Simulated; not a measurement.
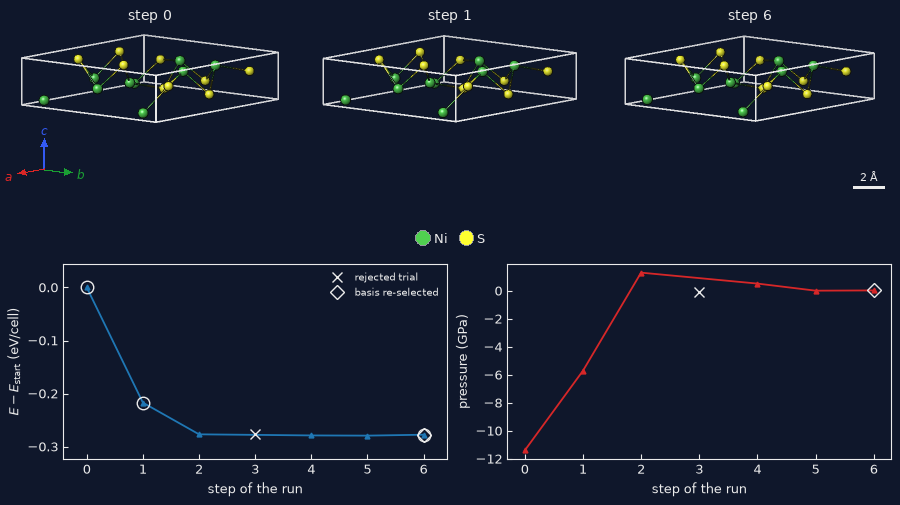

Frames of a relaxation of crystalline NiS (set up in R3m), marked on the history of the run. A ball-and-stick model of the conventional cell (3 times the calculation's cell), seen from a free direction. Lengths and directions refer to the drawn axes.

The run lets cell and atoms move.

Computed with an electronic-structure code, Kohn-Sham DFT of a periodic cell, PBEsol with D3(BJ), built-in PAW.

The input:
```yaml
crystal:
  lattice:
    - [4.8095, 2.7767661197, 1.0499666667]
    - [-4.8095, 2.7767661197, 1.0499666667]
    - [0.0, -5.5535322393, 1.0499666667]
  atoms:
    - { symbol: Ni, position: [0.26362, 0.00019, 0.00019], spin: 1.0 }
    - { symbol: Ni, position: [0.00019, 0.00019, 0.26362], spin: 1.0 }
    - { symbol: Ni, position: [0.00019, 0.26362, 0.00019], spin: 1.0 }
    - { symbol: S, position: [0.3916, 0.7288, 0.7288] }
    - { symbol: S, position: [0.7288, 0.7288, 0.3916] }
    - { symbol: S, position: [0.7288, 0.3916, 0.7288] }
hamiltonian:
  xc: pbesol
  pseudopotentials: { kind: paw }
  dispersion: d3bj
magnetization:
  spin_polarized: true
kpoints:
  mp_grid: { grid: [9, 9, 9] }
scf:
  occupations: { method: fermi_dirac, width: 0.05 }
output:
  forces: true
  stress: true
  write_density: true
  write_potential: true
  elf: true
  volumetric_format: npy
relax:
  f_tol: 0.01
  max_steps: 40
  cell: { stress_tol: 0.05 }
```

Command:
```bash
dft run input.yaml --threads 2 --pin off --max-ram 5632MiB --backend cpu --events-out ev --progress --plain --runs-dir out
```

Question: What happens along the run?

Answer: The largest moves relative to the cell, 0.019 Å, are those of Ni atoms. Largest moves by element: Ni 0.019 Å, S 0.014 Å. The volume changes by −8.5 %, with a = b 9.619 → 9.324 Å (−3.1 %), c 3.150 → 3.066 Å (−2.7 %). Among the contacts that change: Ni–S 2.383 → 2.300 Å, Ni–S 2.260 → 2.181 Å, Ni–Ni 2.534 → 2.478 Å, Ni–S 2.261 → 2.219 Å. The space group stays R3m (No. 160). The energy falls by 0.278 eV per cell of the calculation in 4 accepted moves (6 points after the start). Largest force component: 0.16 eV/Å at the start, 0.00049 eV/Å at the end. Pressure: −11.40 GPa at the start and 0.03 GPa at the end. The line search rejected the trial step at point 3 of the run, counted from 0. At 1 point the geometry stayed and the basis and grid were re-selected for the new cell (energy shift of 1.7 meV per cell of the calculation at most each time). The program noted that the starting moments weren't kept. Energy changes below include the shifts from bases selected anew. From step 0 to 1: volume −4.8 %, energy −0.217 eV per cell of the calculation. From step 1 to 6: volume −4.0 %, energy −60.4 meV per cell of the calculation.

| step | E − E(0), meV/atom | largest force component, eV/Å | pressure, GPa | volume, Å³/atom | note |
| --- | --- | --- | --- | --- | --- |
| 0 | 0.00 | 0.1620 | -11.40 | 14.022 |  |
| 1 | -36.18 | 0.0933 | -5.71 | 13.354 |  |
| 2 | -46.13 | 0.0338 | 1.30 | 12.726 |  |
| 3 | -46.02 | 0.1575 | -0.05 | 12.826 | rejected |
| 4 | -46.48 | 0.0133 | 0.51 | 12.786 |  |
| 5 | -46.54 | 0.0006 | 0.01 | 12.825 |  |
| 6 | -46.26 | 0.0005 | 0.03 | 12.825 | same geometry, new basis |

Limits of the set-up: only the magnetic order of this start and cell was tried (total moment 0.0 μB per cell).

Timing: the PBEsol+D3(BJ) cell relaxation behind this (6 atoms in its input) took 3 min of wall time on 2 threads of Intel Xeon Platinum 8488C (Sapphire Rapids), with a peak memory of 0.78 GiB. The host was shared, so the time is rough. The program was a development build.
